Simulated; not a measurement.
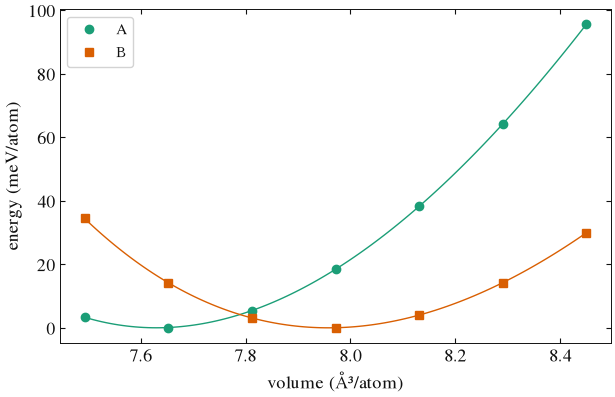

The figure compares two calculations of the energy against volume, each curve from its own zero. The first is for CrN, space group P-6m2 (No. 187).

The cell holds 2 atoms.

Computed with an electronic-structure code: plane-wave DFT, collinear spins; energies at scaled volumes of the given cell, shape and fractions fixed, counted from the fit's minimum, third-order Birch-Murnaghan fit. Level: LDA, collinear spin.

- k mesh: 11×11×10
- occupations: Fermi–Dirac
- smearing width: 0.05 eV
- potentials: built-in PAW
- wave cutoff: 420 eV
- density cutoff: 1680 eV

In the second, the level changes from LDA to r2SCAN. The second calculation uses wave cutoff 500.0 eV.

Which of A and B is the second calculation, and what did the change do?

Answer. B. The equilibrium volume rises from 7.63 to 7.96 Å³/atom (+4.3 %) and the bulk modulus falls from 418 to 358 GPa (−14 %).

For LDA, limits of the calculation: the atomic fractions, and in a volume scan the shape, are frozen while scaling, which makes layered, chain and framework solids too stiff.

For r2SCAN, limits of the calculation: state may lie high; the atomic fractions, and in a volume scan the shape, are frozen while scaling, which makes layered, chain and framework solids too stiff.

V0 and the bulk modulus come from third-order Birch–Murnaghan fits.

Wall time of the runs with 2 atoms in the input: LDA single point (7 runs), 3.1 to 5.2 s each; r2SCAN single point (7 runs), 10 to 14 s each; LDA equation of state, 30 s; r2SCAN equation of state, 82 s. They ran on 2 threads of AMD EPYC 7R13 (Zen 3). This isn't a like-for-like benchmark. The hosts were shared with other jobs. The program was a development build.
